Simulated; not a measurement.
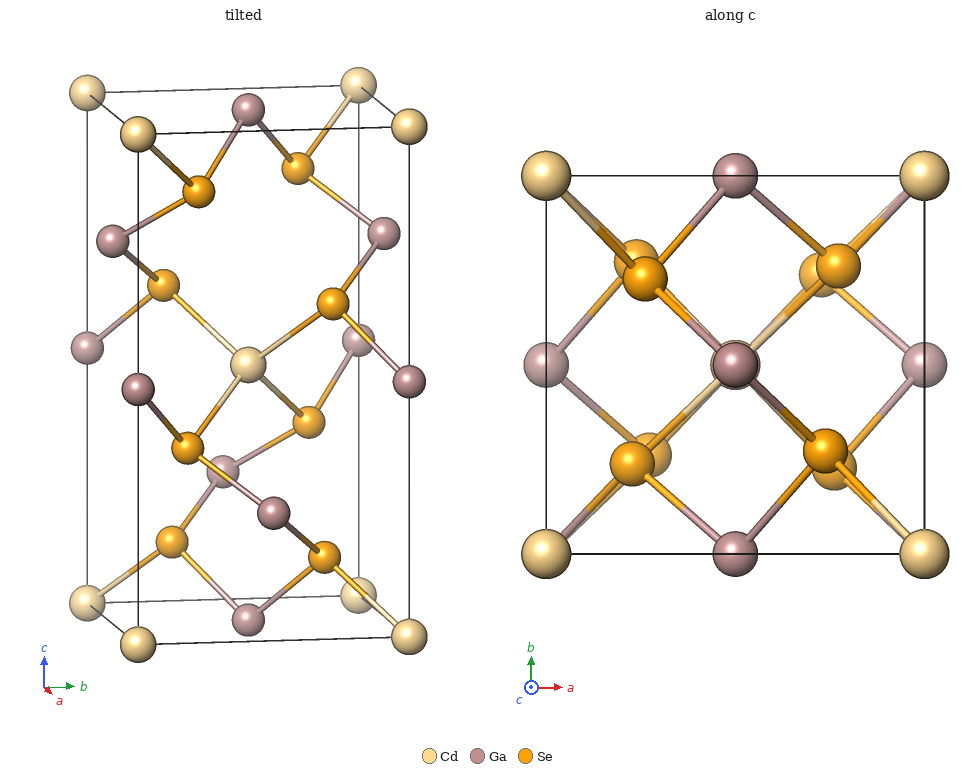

An orthographic ball-and-stick view of the structure, slightly off an axis and along the c axis. The conventional unit cell is outlined; an atom on or near a face, edge or corner is repeated at each equivalent position. Cell: a = 5.87 Å, b = 5.87 Å, c = 10.98 Å, α = 90.00°, β = 90.00°, γ = 90.00°.

The structure comes from a structure as deposited in the Crystallography Open Database. Earlier steps of the study may have refined or changed the cell and positions. The program was used for an electronic-structure calculation on it.

Describe the arrangement of the atoms.

The material is CdGa2Se4. It is body-centred tetragonal, space group I-4 (No. 82). The cell has 14 atoms, namely 2 Cd, 4 Ga, 8 Se. Cd is surrounded by four Se in a tetrahedral arrangement at about 2.7 Å. The coordination shell of Ga holds four Se in a distorted tetrahedral arrangement at about 2.5 Å. The coordination shell of Se holds two Ga and one Cd in a trigonal pyramidal arrangement (about 2.5 Å to Ga, 2.7 Å to Cd). The bonds build a three-dimensional framework.

Setup: unnamed code, DFT PBE, scalar-relativistic, plane waves, PAW; an energy cutoff of 420 eV, k-points about 0.19 Å⁻¹ apart, Gaussian smearing of 0.02 eV, no spin polarisation.

Classify it as metallic or gapped, with the value.

A semiconductor at this level, with a gap of 1.34 eV, direct.

List the Bader charges.

Cd +0.71 e; Ga +0.97 e; Se -0.66 e.

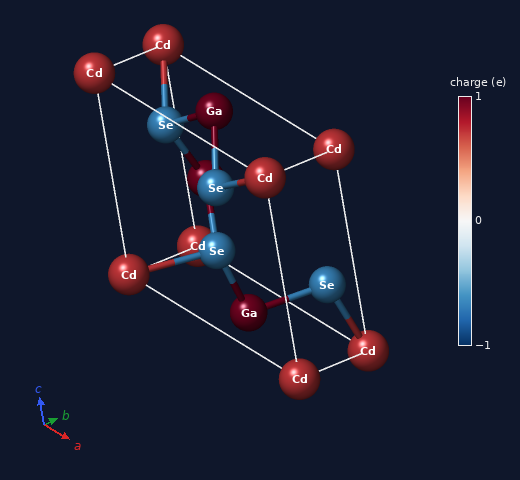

The atoms coloured by those charges. The run's cell of 7 atoms is drawn in a reduced setting, so axes and origin can differ from the first picture.

Is this an equilibrium geometry for the method given?

Yes. All forces vanish to within 0.01 eV/Å. The pressure is 0.0 GPa, close to zero.

A run of the PBE single point behind this (7 atoms in its input) needed 6.1 min on 2 threads of Arm Neoverse V1. Launch command: `dft run input.yaml --threads 2 --pin off --max-ram 5120MiB --backend cpu --events-out ev --progress --plain --runs-dir out`. The host was shared with other jobs. The program was a development build.
